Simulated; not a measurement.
```cif
data_structure
_symmetry_space_group_name_H-M 'P 1'
_symmetry_Int_Tables_number 1
_cell_length_a 2.8795
_cell_length_b 2.8795
_cell_length_c 5.1764
_cell_angle_alpha 89.807
_cell_angle_beta 89.806
_cell_angle_gamma 89.223
_cell_volume 42.92
loop_
_atom_site_label
_atom_site_type_symbol
_atom_site_fract_x
_atom_site_fract_y
_atom_site_fract_z
_atom_site_occupancy
Cu1 Cu 0.50000 0.00000 0.50000 1
Cu2 Cu 0.00000 0.50000 0.00000 1
O1 O 0.00158 0.99833 0.25011 1
O2 O 0.99842 0.00167 0.74989 1
```

Space group C2/c (the run itself found P-1); a cell that goes back to a database of computed crystals (as listed there, or changed since), not necessarily the ambient phase; spin-polarised.

Method: DFT r2SCAN, scalar-relativistic, plane waves, PAW.

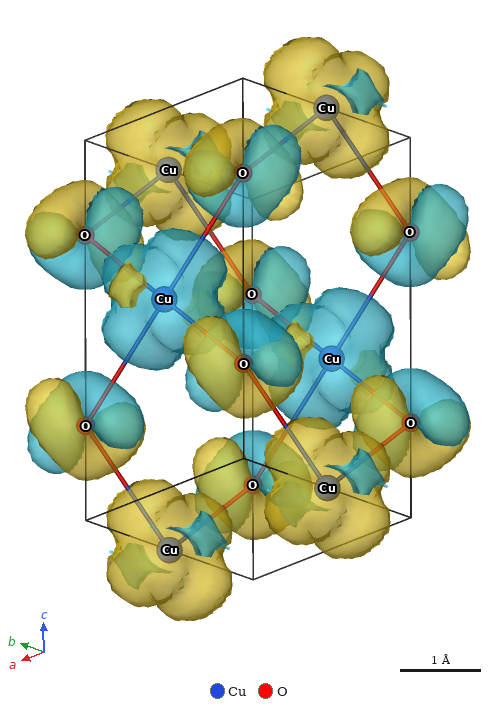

CuO. Isosurfaces of the spin density (up minus down) at +0.02 (yellow) and −0.02 e/Å³ (cyan), seen at an oblique angle. Sticks mark near contacts.

Where is the spin, and how is it ordered?

Answer. The largest spin moments sit on Cu: +0.6 μB and −0.6 μB in one cell of 4 atoms: antiferromagnetic in this solution, which needn't be the ground state, with nearest magnetic neighbours parallel and the sign changing further off. The cell of the calculation (4 atoms) carries 0.0 μB of net spin moment.

Run time: a run of the r2SCAN single point behind this (4 atoms in its input) needed 8.8 min of wall time on one thread of Intel Xeon Platinum 8259CL (Skylake/Cascade Lake), with a peak memory of 1.9 GiB. Launch command: `dft run input.yaml --threads 1 --pin off --max-ram 2560MiB --backend cpu --events-out ev --progress --plain --runs-dir out`. The host was shared with other jobs. The program was a development build.
